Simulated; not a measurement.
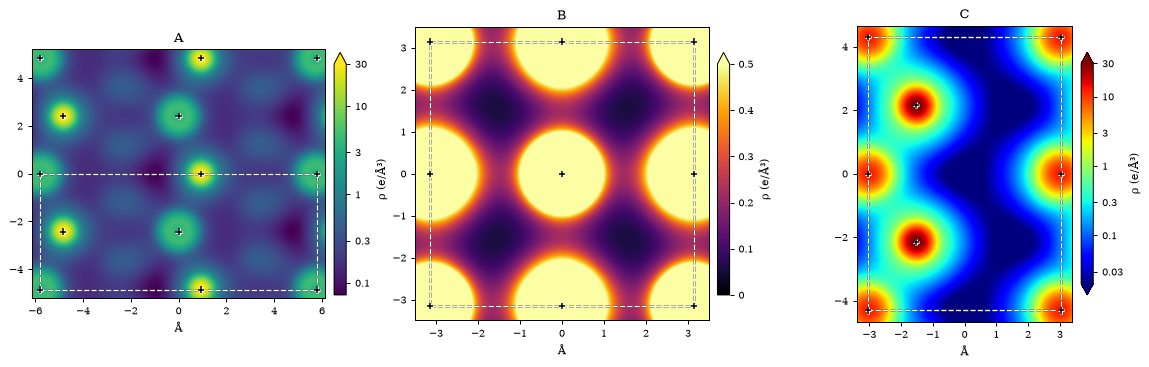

The valence electron density of 3 systems, each on a plane through atoms (crosses mark nuclei in the plane).

Method: DFT PBEsol, scalar-relativistic, plane waves, PAW.

System 1: TaAs, the (110) plane of the conventional cell. Space group I4₁md; a cell that goes back to a database of computed crystals (as listed there, or changed since), not necessarily the ambient phase.

System 2: InAs, the (101) plane of the conventional cell. Space group F-43m; a generated structure, not necessarily the stable one.

System 3: SnTe, the (010) plane of the conventional cell. Space group Fm-3m.

```xyz
8
Lattice="6.2880 0.0000 0.0000 0.0000 6.2880 0.0000 0.0000 0.0000 6.2880" Properties=species:S:1:pos:R:3 pbc="T T T"
Sn    0.0000    0.0000    0.0000
Sn    3.1440    3.1440    0.0000
Sn    3.1440    0.0000    3.1440
Sn    0.0000    3.1440    3.1440
Te    3.1440    0.0000    0.0000
Te    0.0000    3.1440    0.0000
Te    0.0000    0.0000    3.1440
Te    3.1440    3.1440    3.1440
```

Question: Which map belongs to which system?

Answer: Panel A is system 1, TaAs: the plane holds Ta and As. Ta–As (2.60 Å): ρ is about 0.43 e/Å³ halfway. Panel B is system 3, SnTe: the plane holds Sn and Te. Sn–Te (3.14 Å): ρ at the midpoint is about 0.23 e/Å³. Panel C is system 2, InAs: the plane holds In and As. In–As (2.64 Å): ρ is about 0.41 e/Å³ halfway.

Wall time of the runs: PBEsol cell relaxation (2 runs, 2 atoms), 8.9 to 25 s each on 2 threads; PBEsol single point (4 atoms), 32 s on 4 threads. They ran on Arm Neoverse V1 or Intel Xeon Platinum 8259CL (Skylake/Cascade Lake). The times give a sense of scale, and aren't a controlled comparison. The hosts were shared, so the times are rough. The program was a development build.
